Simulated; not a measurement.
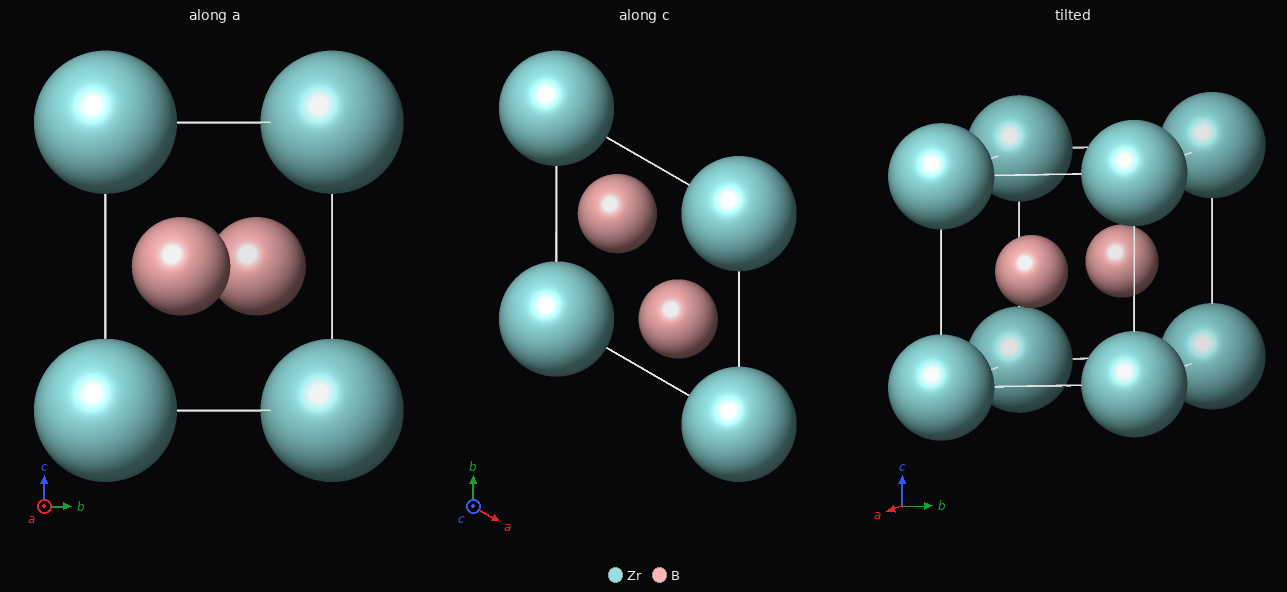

Shown here is a spheres-only view of the crystal, taken along the a axis, along the c axis and slightly off an axis. One conventional unit cell is framed, with atoms on its boundary repeated.

Size of the cell: a = 3.20 Å, b = 3.20 Å, c = 3.52 Å, α = 90.00°, β = 90.00°, γ = 120.00°.

**Work out the formula from the picture.**

ZrB$_{2}$. The cell holds 1 Zr, 2 B, counting shared atoms by their share.

**Which space group does it belong to?**

P6/mmm (No. 191), with Zr on 1a and B on 2d.

**Give the prototype.**

AlB₂ type.

The structure was taken from a structure as deposited in the Crystallography Open Database. The cell was then strained or its atoms displaced on purpose. It was run through an electronic-structure code as a DFT input.

At this level of theory the cell isn't at rest (stretched, at -12 GPa), so its distances can differ from those at equilibrium, the more so the softer the solid.

The run behind this (3 atoms in its input) took 8.4 s on one thread of Arm Neoverse V1, with a peak memory of 0.44 GiB. The host was shared with other jobs. The program was a development build.
